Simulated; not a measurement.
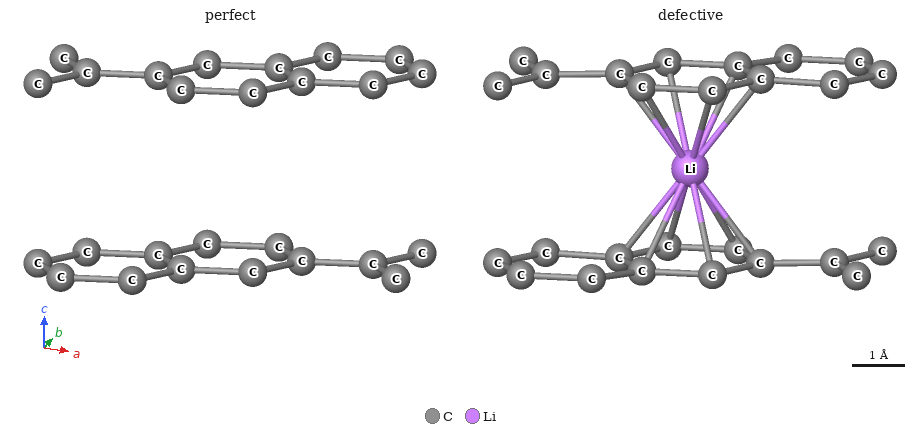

Left: perfect C. Right: the same region with one point defect, after relaxing the atoms in a supercell of 18 sites. Style: ball-and-stick. Shown: the atoms within 4.4 Å of one point, in a slice 4.2 Å thick across the line of sight, slightly off an axis.

Computed with DFT PBE+D3(BJ), scalar-relativistic, plane waves, PAW. (plane-wave cutoff 420 eV; k-point mesh 1 × 1 × 1; occupations gaussian; smearing width 0.1 eV; no spin polarisation) The cell is small and the k-mesh coarse, so the numbers are rough. The axes drawn are those of the host's conventional cell.

**What kind of defect was made?**

An extra lithium atom is put between the host's atoms (an interstitial).

The charge state of the cell is 0.

**How does the lattice respond?**

The Li atom starts with 12 C at 2.28 Å around its place and ends with 12 C at 2.30 to 2.31 Å. Of the host's atoms, a carbon atom moves furthest from its site, by 0.05 Å. Relaxing the atoms from the host's sites lowers the energy by 0.46 eV. At a tolerance of 0.02 Å the relaxed supercell has space group R-3m.

Limits of the set-up: the k-point mesh is coarse for a cell with partly filled bands.

Wall-clock times, where recorded: PBE+D3(BJ) single point (18 atoms), 0.48 s; PBE+D3(BJ) relaxation (19 atoms), 3.1 s. They ran on 4 threads of Arm Neoverse V1. The times give a sense of scale, and aren't a controlled comparison. The machines were shared with other jobs. The program was a development build.
